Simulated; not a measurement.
Given this structure:

```cif
data_structure
_symmetry_space_group_name_H-M 'P 1'
_symmetry_Int_Tables_number 1
_cell_length_a 3.1061
_cell_length_b 3.1061
_cell_length_c 4.0862
_cell_angle_alpha 90.000
_cell_angle_beta 90.000
_cell_angle_gamma 90.000
_cell_volume 39.42
loop_
_atom_site_label
_atom_site_type_symbol
_atom_site_fract_x
_atom_site_fract_y
_atom_site_fract_z
_atom_site_occupancy
Ag1 Ag 0.00000 0.00000 0.00000 1
Ag2 Ag 0.50000 0.50000 0.50000 1
```

Question: Before looking at a picture, describe the arrangement of atoms.

Answer: The element is silver. Its lattice is body-centred tetragonal, its space group I4/mmm (No. 139). The cell holds two atoms. Each Ag atom is coordinated by twelve Ag in a cuboctahedral arrangement at 3.00 to 3.11 Å. The bonds build a three-dimensional framework.

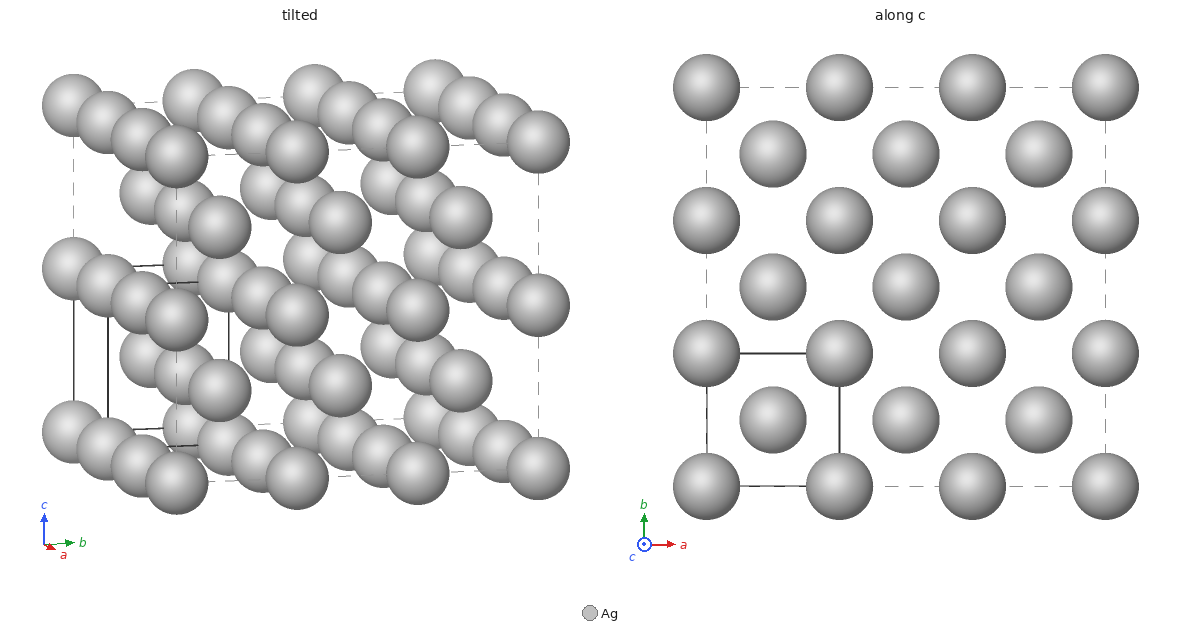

The crystal in a spheres-only representation, seen slightly off an axis and along the c axis. The picture spans 3×3×2 cells, one conventional unit cell being drawn with solid lines.

It derives from a structure as deposited in the Crystallography Open Database. The cell was then strained or its atoms displaced on purpose. It went into a calculation with the program.

At this level of theory the run's own cell isn't at rest (stretched, at -7 GPa), so its distances can differ from those at equilibrium, the more so the softer the solid.

The PBE single point behind this needed 12 s (wall time) on one thread of Intel Xeon Platinum 8259CL (Skylake/Cascade Lake), with a peak memory of 0.47 GiB. Launch command: `dft run input.yaml --threads 1 --pin off --max-ram 2560MiB --backend cpu --events-out ev --progress --plain --runs-dir out`. The host was shared, and the program was a development build.
